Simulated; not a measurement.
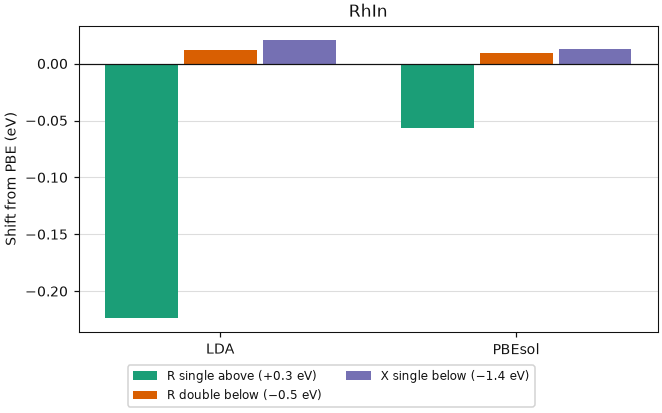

Levels near the Fermi level of CsCl-type RhIn, space group Pm-3m (No. 221), 2 atoms in the cell (cubic a = 3.196 Å), a metal, by three methods on one cell, as shifts from PBE. Each level is counted from the Fermi level of its run and named by k point, degeneracy (spin aside) and side; the legend gives its PBE energy. The cell is at 6 GPa in PBE.

### Which method departs most from PBE, and how?

LDA: it moves R single above by −0.22 eV, R double below by +0.01 eV and X single below by +0.02 eV. At these levels the other method stays within 0.06 eV of PBE.

| method | R single above (eV) | R double below (eV) | X single below (eV) |
| --- | --- | --- | --- |
| LDA | 0.06 | −0.47 | −1.34 |
| PBE | 0.29 | −0.48 | −1.37 |
| PBEsol | 0.23 | −0.47 | −1.35 |

Settings. LDA: all-electron LAPW, 8×8×8 k mesh, Fermi-Dirac smearing of 0.05 eV. PBE: all-electron LAPW, 8×8×8 k mesh, Fermi-Dirac smearing of 0.05 eV. PBEsol: all-electron LAPW, 8×8×8 k mesh, Fermi-Dirac smearing of 0.05 eV. No run carries moments or holds spin-orbit coupling.

Spin-orbit coupling is left out, which matters for In. The k mesh is thin for a metal, so its Fermi level is uncertain. The Fermi levels are those of this mesh and smearing.

Wall-clock times with 2 atoms in the input: PBE single point, 9.8 s on one thread of Intel Xeon Platinum 8488C (Sapphire Rapids); LDA single point, 10 s on one thread of Intel Xeon at 2.7 GHz; PBEsol band structure, 15 s on one thread of Intel Xeon at 2.7 GHz. This isn't a like-for-like benchmark. The hosts were shared, and the program was a development build.
